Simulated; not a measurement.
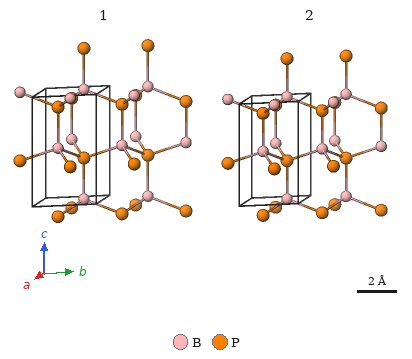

Two geometries of crystalline BP (a generated structure, set up in P6_3mc) (coarse preliminary run), drawn at one scale. One is the start of a relaxation, the other its converged end. A ball-and-stick model of the cell of the calculation, repeated 1 × 2 × 1 with one cell outlined, seen slightly off an axis.

Method: DFT PBE, scalar-relativistic, plane waves, PAW. Settings: plane-wave cutoff 420 eV; k-point mesh 6 × 6 × 4; occupations gaussian; smearing width 0.1 eV; no spin polarisation; cell and atoms relaxed; force threshold 0.05 eV/Å; at most 60 steps.

Question: Which of the two is the end point?

Answer: Structure 2 is the relaxed one. Case: Al → B on all its sites, cell and atoms relaxed. After 5 accepted moves (6 points after the start) the energy has fallen by 275 meV per atom. The largest force component goes from 0.049 to 0.0022 eV/Å. Pressure: −23.75 GPa at the start and −0.08 GPa at the end. The SCF was repeated once at an unchanged geometry on a basis and grid sized afresh for the cell, which shifted the energy by 0.8 meV per atom at most. The atoms keep their places relative to the cell (all moves are under 0.005 Å). Cell: a = b 3.468 → 3.202 Å (−7.7 %), c 5.692 → 5.304 Å (−6.8 %). Volume −20.6 %. Near-neighbour distances that change, for instance: B–P 2.125 → 1.965 Å, B–P 2.134 → 1.986 Å. The space group stays P6_3mc (No. 186).

Run time: the PBE cell relaxation behind this (4 atoms in its input) took 7.2 s on one thread of Intel Xeon 6975P-C (Granite Rapids), with a peak memory of 0.34 GiB. Launch command: `dft run input.yaml --threads 1 --pin off --max-ram 2560MiB --backend cpu --events-out ev --progress --plain --runs-dir out`. The host was shared, so the time is rough. The program was a development build.
